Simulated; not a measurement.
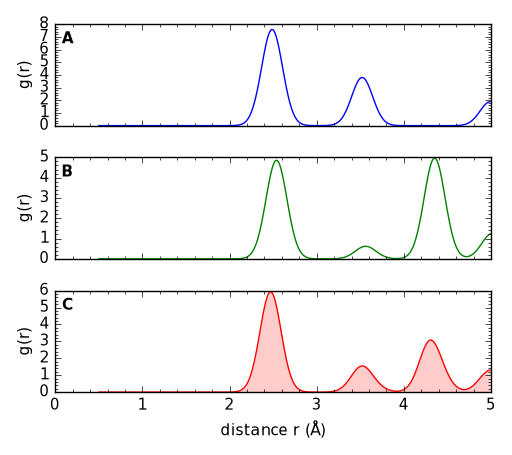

Element-resolved g(r), computed from the atomic positions of FeCo₃, each distance broadened by a Gaussian of σ = 0.12 Å. It is based on the geometry relaxed with DFT PBE, scalar-relativistic, plane waves, PAW.

```cif
data_structure
_symmetry_space_group_name_H-M 'P4/mmm'
_symmetry_Int_Tables_number 123
_cell_length_a 2.4978
_cell_length_b 2.4978
_cell_length_c 7.1432
_cell_angle_alpha 90.000
_cell_angle_beta 90.000
_cell_angle_gamma 90.000
_cell_volume 44.56
loop_
_atom_site_label
_atom_site_type_symbol
_atom_site_symmetry_multiplicity
_atom_site_Wyckoff_symbol
_atom_site_fract_x
_atom_site_fract_y
_atom_site_fract_z
_atom_site_occupancy
Fe1 Fe 1 a 0.00000 0.00000 0.00000 1
Co1 Co 2 h 0.50000 0.50000 0.74254 1
Co2 Co 1 b 0.00000 0.00000 0.50000 1
```

**Assign each lettered curve to its atom pair.**

panel A is Fe–Fe (first distance 2.50 Å); panel B is Fe–Co (first distance 2.55 Å); panel C is Co–Co (first distance 2.47–2.50 Å).

**Give the first two coordination shells of each pair (distances closer than 0.12 Å counted as one shell; neighbours averaged over all atoms of the first element).**

```csv
pair,first shell (Å),neighbours in it,second shell (Å),neighbours in the second
Fe–Fe,2.50,4 Fe per Fe,3.53,4
Fe–Co,2.55,8 Co per Fe,3.57,2
Co–Co,2.47–2.50,9.33 Co per Co,3.47–3.53,4.67
```
